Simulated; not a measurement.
System: MoSeS.

```
Mo Se S
1.0
    13.42893    0.00000    0.00000
     0.00000    3.40458    0.00000
     0.00000    0.00000    5.52004
Mo Se S
4 4 4
Cartesian
  0.0000 1.7023 0.5957
  0.0000 0.0000 3.3557
  6.7145 0.0000 1.5468
  6.7145 1.7023 4.3068
  8.3783 1.7023 0.6520
  8.3783 0.0000 3.4120
  5.0506 1.7023 0.6520
  5.0506 0.0000 3.4120
  1.5220 0.0000 1.4965
  1.5220 1.7023 4.2566
  11.9069 0.0000 1.4965
  11.9069 1.7023 4.2566
```

Space group Amm2; a cell that goes back to a database of computed crystals (as listed there, or changed since), not necessarily the ambient phase; started from the database structure prototype, which need not be the ambient phase; changed on purpose from its base cell (epitaxial xy strain +5.2%); not relaxed (largest force 0.4 eV/Å); computed pressure about −5 GPa in this cell; computed without spin polarisation.

These are results of an electronic-structure code, DFT, HSE06, plane waves, PAW, not measurements.

### What will maps of the valence pseudo-density and electron localisation function show?

Mo–S (2.40 Å): ρ is about 0.63 e/Å³ halfway; the ELF peaks at about 0.85 in the valence shell of S, 0.8 Å from its nucleus, and is about 0.50 at the midpoint.
Mo–Se (2.50 Å): the density is about 0.57 e/Å³ at the midpoint; the ELF is about 0.50 at the midpoint.

### Does the calculation make it a metal, or give it a gap?

It is gapped, with a Kohn–Sham gap of 0.82 eV at the computed k-points (the band edges may lie off the mesh, which would make the gap smaller).

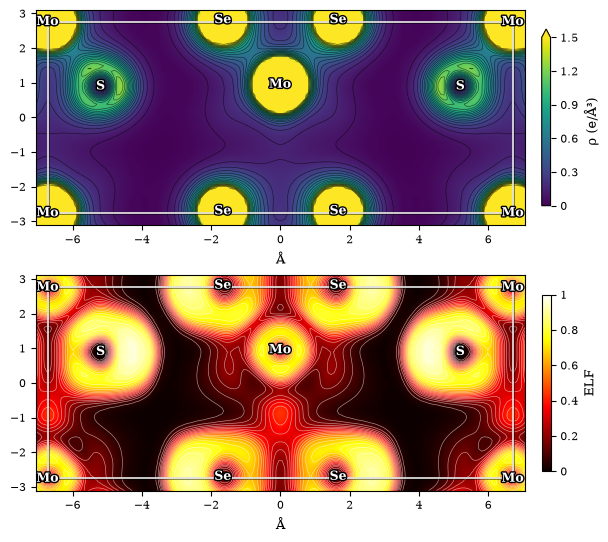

Computed valence pseudo-density and electron localisation function on the (010) plane of the conventional cell, in this order. 

Timing: the HSE06 single point behind this (6 atoms in its input) needed 2.6 min of wall time on 4 threads of Arm Neoverse V1, with a peak memory of 3.3 GiB. Command: `dft run input.yaml --threads 4 --pin off --max-ram 4608MiB --backend cpu --events-out ev --progress --plain --runs-dir out`. The host was shared with other jobs. The program was a development build.
